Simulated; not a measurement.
A series of calculations on Li$_{16}$Br$_{16}$F

## 1. Relaxation

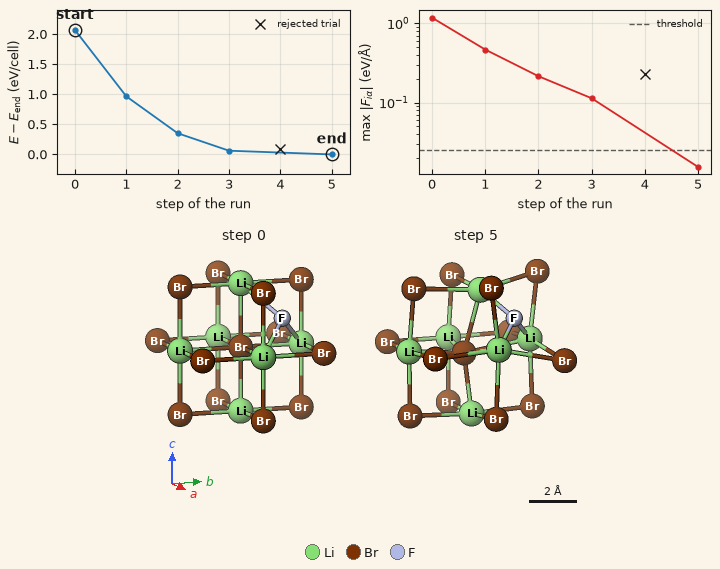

First and last geometry of a relaxation of a defect cell of composition Li16Br16F, with the history of the run. A ball-and-stick model of the atoms within 4.2 Å of the atom that moves most (axes of the conventional cell (2 times the calculation's cell) (origin shifted)), seen slightly off an axis. Lengths and directions refer to the drawn axes.

Case: F interstitial, charge +0, atoms relaxed at the host's cell.

Theory: DFT PBE, scalar-relativistic, plane waves, PAW.

Input
```yaml
crystal:
  lattice:
    - [5.5088933364, -5.5088933364, -5.5088933364]
    - [-5.5088933364, -5.5088933364, 5.5088933364]
    - [-5.5088933364, 5.5088933364, -5.5088933364]
  atoms:
    - { symbol: Li, position: [0.25, 0.25, 0.5] }
    - { symbol: Li, position: [0.25, 0.5, 0.25] }
    - { symbol: Li, position: [0.25, 0.75, 0.0] }
    - { symbol: Li, position: [0.0, 0.25, 0.75] }
    - { symbol: Li, position: [0.25, 0.0, 0.75] }
    - { symbol: Li, position: [0.0, 0.5, 0.5] }
    - { symbol: Li, position: [0.0, 0.75, 0.25] }
    - { symbol: Li, position: [0.75, 0.25, 0.0] }
    - { symbol: Li, position: [1.0, 1.0, 1.0], spin: 0.111 }
    - { symbol: Li, position: [0.75, 0.5, 0.75], spin: 0.111 }
    - { symbol: Li, position: [0.75, 0.75, 0.5], spin: 0.111 }
    - { symbol: Li, position: [0.5, 0.25, 0.25] }
    - { symbol: Li, position: [0.75, 0.0, 0.25] }
    - { symbol: Li, position: [0.5, 0.5, 0.0] }
    - { symbol: Li, position: [0.5, 0.75, 0.75], spin: 0.111 }
    - { symbol: Li, position: [0.5, 0.0, 0.5] }
    - { symbol: Br, position: [0.25, 0.5, 0.75] }
    - { symbol: Br, position: [0.25, 0.75, 0.5] }
    - { symbol: Br, position: [0.25, 0.0, 0.25] }
    - { symbol: Br, position: [0.0, 0.5, 0.0] }
    - { symbol: Br, position: [0.25, 0.25, 0.0] }
    - { symbol: Br, position: [0.0, 0.75, 0.75], spin: 0.111 }
    - { symbol: Br, position: [0.0, 0.0, 0.5] }
    - { symbol: Br, position: [0.75, 0.5, 0.25] }
    - { symbol: Br, position: [0.0, 0.25, 0.25] }
    - { symbol: Br, position: [0.75, 0.75, 0.0], spin: 0.111 }
    - { symbol: Br, position: [0.75, 0.0, 0.75], spin: 0.111 }
    - { symbol: Br, position: [0.5, 0.5, 0.5], spin: 0.111 }
    - { symbol: Br, position: [0.75, 0.25, 0.5] }
    - { symbol: Br, position: [0.5, 0.75, 0.25] }
    - { symbol: Br, position: [0.5, 0.0, 0.0] }
    - { symbol: Br, position: [0.5, 0.25, 0.75] }
    - { symbol: F, position: [0.75, 0.75, 0.75], spin: 0.111 }
  host:
    lattice:
      - [0.0, 2.7544466682, 2.7544466682]
      - [2.7544466682, 0.0, 2.7544466682]
      - [2.7544466682, 2.7544466682, 0.0]
    atoms:
      - { symbol: Li, position: [0.0, 0.0, 0.0] }
      - { symbol: Br, position: [0.5, 0.5, 0.5] }
basis:
  ecutwfc: 420
  xc_grid: 2
kpoints:
  mp_grid: { grid: [2, 2, 2], shift: [0.5, 0.5, 0.5] }
hamiltonian:
  xc: pbe
scf:
  occupations: { method: gaussian, width: 0.01 }
output:
  forces: true
  stress: false
  eigenvalues: true
  populations: true
  charged_corrections:
    defect_position: [0.75, 0.75, 0.75]
    epsilon: [[17.5523, 0.0, 0.0], [0.0, 17.5523, 0.0], [0.0, 0.0, 17.5523]]
  write_density: true
  write_potential: true
  elf: true
  volumetric_format: npy
magnetization:
  spin_polarized: true
relax:
  adjacent_minimum: "off"
  f_tol: 0.025
  max_steps: 45
```

Command:
```bash
dft run input.yaml --threads 4 --pin off --max-ram 6144MiB --backend cpu --events-out ev --progress --plain --runs-dir out
```

Q: Read the history and describe the run.

A: It converged. The largest moves, 0.50 Å, are those of Br22, Br26, Br27 and Br28. Br28 goes along [−1 −1 −1]. Largest moves by element: Br 0.50 Å, Li 0.45 Å. F stays in place. The cell doesn't change. Some distances before and after: Br22–F33 2.385 → 2.885 Å, Li10–F33 2.385 → 1.939 Å, Li10–Br29 2.754 → 2.969 Å, Li12–Br28 2.754 → 2.613 Å. Bond angles that change, for instance: Li10–Br28–Li11 90.0° → 66.4°, Li1–Br28–Li11 180.0° → 156.7°, Li1–Br28–Li2 90.0° → 100.5°. The energy falls by 2.069 eV per cell of the calculation in 4 accepted moves (5 points after the start). The largest force component goes from 1.2 to 0.015 eV/Å. The line search rejected the trial step at point 4 of the run, counted from 0. The run took 85 s on 4 threads of Arm Neoverse V2, on a shared host, peak memory 1.7 GiB.

```csv
step,"E − E(0), meV/atom","largest force component, eV/Å",note
0,0.00,1.1785,
1,-33.43,0.4668,
2,-52.00,0.2152,
3,-60.80,0.1134,
4,-59.72,0.2274,rejected
5,-62.68,0.0154,
```

## 2. Relaxation

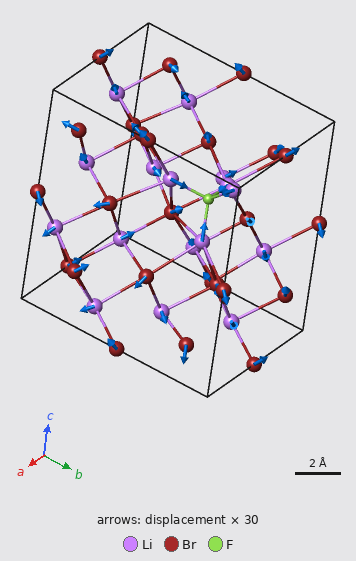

This is a relaxation of a defect cell of composition Li16Br16F (cell charge −1). The starting structure is drawn; blue arrows show the displacements, 30 times their true length.

A ball-and-stick model of the cell of the calculation, seen from a free direction.

Case: F interstitial, charge -1, atoms relaxed at the host's cell.

Level of theory: DFT PBE, scalar-relativistic, plane waves, PAW.

Input file:
```yaml
crystal:
  lattice:
    - [5.5088933364, -5.5088933364, -5.5088933364]
    - [-5.5088933364, -5.5088933364, 5.5088933364]
    - [-5.5088933364, 5.5088933364, -5.5088933364]
  atoms:
    - { symbol: Li, position: [0.2355856691, 0.2355856691, 0.4934166754] }
    - { symbol: Li, position: [0.2355856691, 0.4934166754, 0.2355856691] }
    - { symbol: Li, position: [0.2644143309, 0.75, 0.0078310063] }
    - { symbol: Li, position: [0.0078310063, 0.2644143309, 0.75] }
    - { symbol: Li, position: [0.2644143309, 0.0078310063, 0.75] }
    - { symbol: Li, position: [0.0065833246, 0.4921689937, 0.4921689937] }
    - { symbol: Li, position: [0.0078310063, 0.75, 0.2644143309] }
    - { symbol: Li, position: [0.75, 0.2644143309, 0.0078310063] }
    - { symbol: Li, position: [0.9531698366, 0.9531698366, 0.9531698366] }
    - { symbol: Li, position: [0.75, 0.5468301634, 0.75] }
    - { symbol: Li, position: [0.75, 0.75, 0.5468301634] }
    - { symbol: Li, position: [0.4934166754, 0.2355856691, 0.2355856691] }
    - { symbol: Li, position: [0.75, 0.0078310063, 0.2644143309] }
    - { symbol: Li, position: [0.4921689937, 0.4921689937, 0.0065833246] }
    - { symbol: Li, position: [0.5468301634, 0.75, 0.75] }
    - { symbol: Li, position: [0.4921689937, 0.0065833246, 0.4921689937] }
    - { symbol: Br, position: [0.2612318607, 0.498876482, 0.75] }
    - { symbol: Br, position: [0.2612318607, 0.75, 0.498876482] }
    - { symbol: Br, position: [0.2387681393, -0.0123553787, 0.2387681393] }
    - { symbol: Br, position: [0.001123518, 0.5123553787, 0.001123518] }
    - { symbol: Br, position: [0.2387681393, 0.2387681393, -0.0123553787] }
    - { symbol: Br, position: [0.0523476445, 0.75, 0.75] }
    - { symbol: Br, position: [0.001123518, 0.001123518, 0.5123553787] }
    - { symbol: Br, position: [0.75, 0.498876482, 0.2612318607] }
    - { symbol: Br, position: [-0.0123553787, 0.2387681393, 0.2387681393] }
    - { symbol: Br, position: [0.75, 0.75, 0.0523476445] }
    - { symbol: Br, position: [0.75, 0.0523476445, 0.75] }
    - { symbol: Br, position: [0.4476523555, 0.4476523555, 0.4476523555] }
    - { symbol: Br, position: [0.75, 0.2612318607, 0.498876482] }
    - { symbol: Br, position: [0.498876482, 0.75, 0.2612318607] }
    - { symbol: Br, position: [0.5123553787, 0.001123518, 0.001123518] }
    - { symbol: Br, position: [0.498876482, 0.2612318607, 0.75] }
    - { symbol: F, position: [0.75, 0.75, 0.75] }
  host:
    lattice:
      - [0.0, 2.7544466682, 2.7544466682]
      - [2.7544466682, 0.0, 2.7544466682]
      - [2.7544466682, 2.7544466682, 0.0]
    atoms:
      - { symbol: Li, position: [0.0, 0.0, 0.0] }
      - { symbol: Br, position: [0.5, 0.5, 0.5] }
total_charge: -1
basis:
  ecutwfc: 420
  xc_grid: 2
kpoints:
  mp_grid: { grid: [2, 2, 2], shift: [0.5, 0.5, 0.5] }
hamiltonian:
  xc: pbe
scf:
  occupations: { method: gaussian, width: 0.01 }
output:
  forces: true
  stress: false
  eigenvalues: true
  charged_corrections:
    defect_position: [0.75, 0.75, 0.75]
    epsilon: [[17.5523, 0.0, 0.0], [0.0, 17.5523, 0.0], [0.0, 0.0, 17.5523]]
  write_density: true
  write_potential: true
  elf: true
  volumetric_format: npy
relax:
  adjacent_minimum: "off"
  f_tol: 0.025
  max_steps: 45
```

Command:
```bash
dft run input.yaml --threads 4 --pin off --max-ram 6144MiB --backend cpu --events-out ev --progress --plain --runs-dir out
```

Question: What did the optimiser do to the structure, and how much energy did it gain?

Answer: The largest moves, 0.030 Å, are those of 8 atoms (Li9, Li10, Li11, Li15 and others). Li10 goes along +b. Largest moves by element: Li 0.030 Å, Br 0.030 Å. F stays in place. The lattice vectors keep their values. Near-neighbour distances that change, for instance: Li10–Br20 2.969 → 3.014 Å, Li10–Br22 2.890 → 2.857 Å, Li10–F33 1.939 → 1.908 Å, Li12–Br28 2.613 → 2.604 Å. After 1 accepted move (2 points after the start) the energy has fallen by 30.3 meV per cell of the calculation. The largest force component goes from 0.091 to 0.021 eV/Å. The line search rejected the trial step at point 1 of the run, counted from 0. The run took 20 s on 4 threads of Arm Neoverse V2, on a shared host, peak memory 1.1 GiB.

Limits of the set-up: the cell is charged, on a uniform background, and energies carry no finite-size correction.

## 3. Defect

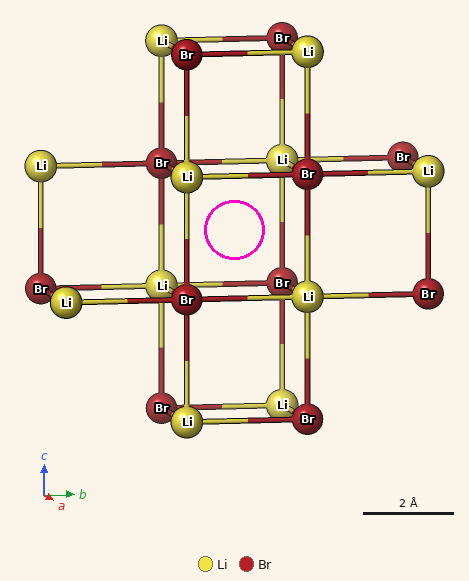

Perfect LiBr. A ball-and-stick model of the atoms within 5.4 Å of one point, in a slice 4.2 Å thick across the line of sight, seen slightly off an axis.

Method: DFT PBE, scalar-relativistic, plane waves, PAW. Set-up: plane-wave cutoff 420 eV; k-point mesh 2 × 2 × 2; occupations gaussian; smearing width 0.01 eV; mesh shifted by (0.5, 0.5, 0.5); no spin polarisation. The cell is small and the k-mesh coarse, so the numbers are rough. A uniform background neutralises the charged cell. The axes drawn are those of the host's conventional cell.

An extra fluorine atom is put between the host's atoms (an interstitial) at the ringed place, in charge state −1. The supercell has 32 sites, and the atoms are relaxed at the host's cell.

> How do the neighbours respond?

The F atom starts with 4 Br at 2.39 Å, 4 Li at 2.39 Å around its place and ends with 4 Li at 1.91 Å. Of the host's atoms, a lithium atom moves furthest from its site, by 0.48 Å.

The relaxed defect, seen from the same direction:

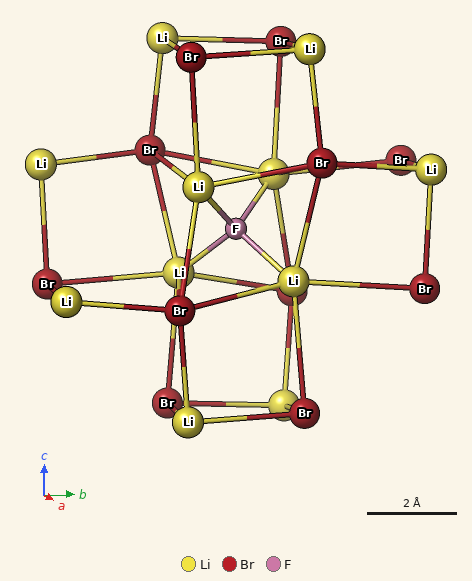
